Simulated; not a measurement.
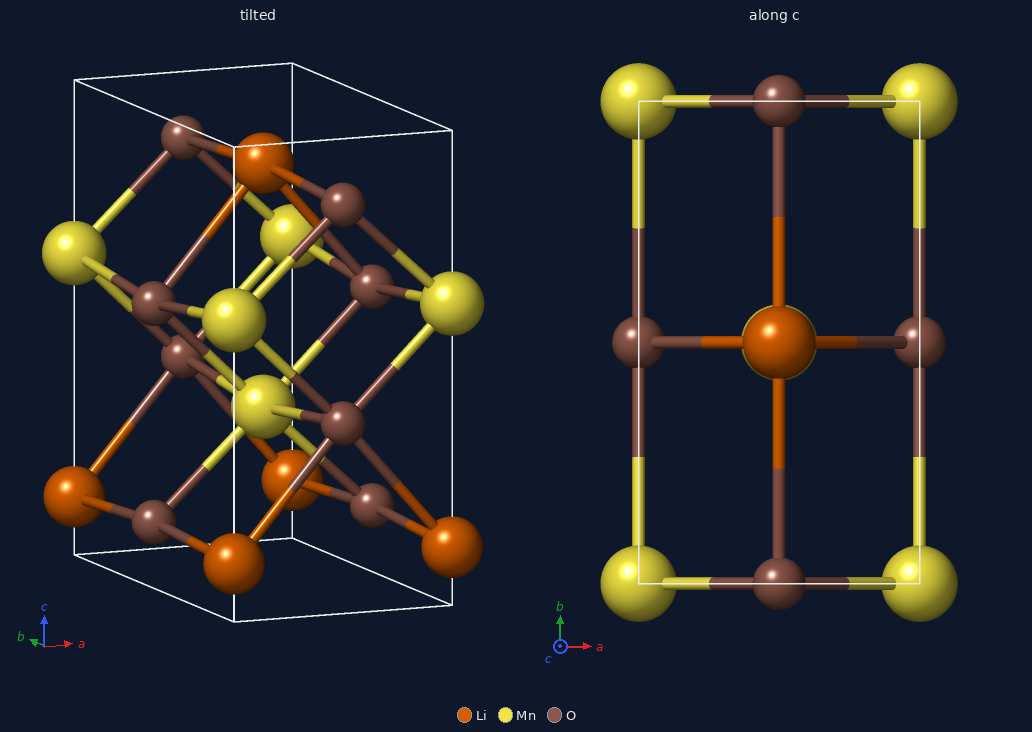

Ball-and-stick representation of a periodic structure, projected slightly off an axis and along the c axis. One conventional unit cell is framed, with atoms on its boundary repeated.

The cell is given by a = 2.808 Å, b = 4.821 Å, c = 5.716 Å, α = 90.00°, β = 90.00°, γ = 90.00°.

Count the atoms and give the formula.

LiMnO₂. The cell holds 2 Li, 2 Mn, 4 O, counting shared atoms by their share.

Which space group does it belong to?

Pmmn (No. 59), with Li on 2a, Mn on 2a, O on 2b and O on 2b.

The cell started as a structure as deposited in the Crystallography Open Database. The geometry is the end of a relaxation with DFT PBE, scalar-relativistic, plane waves, PAW.

The PBE cell relaxation behind this (8 atoms in its input) took 7.9 min on 2 threads of Arm Neoverse V1, with a peak memory of 0.86 GiB. The host was shared with other jobs. The program was a development build.
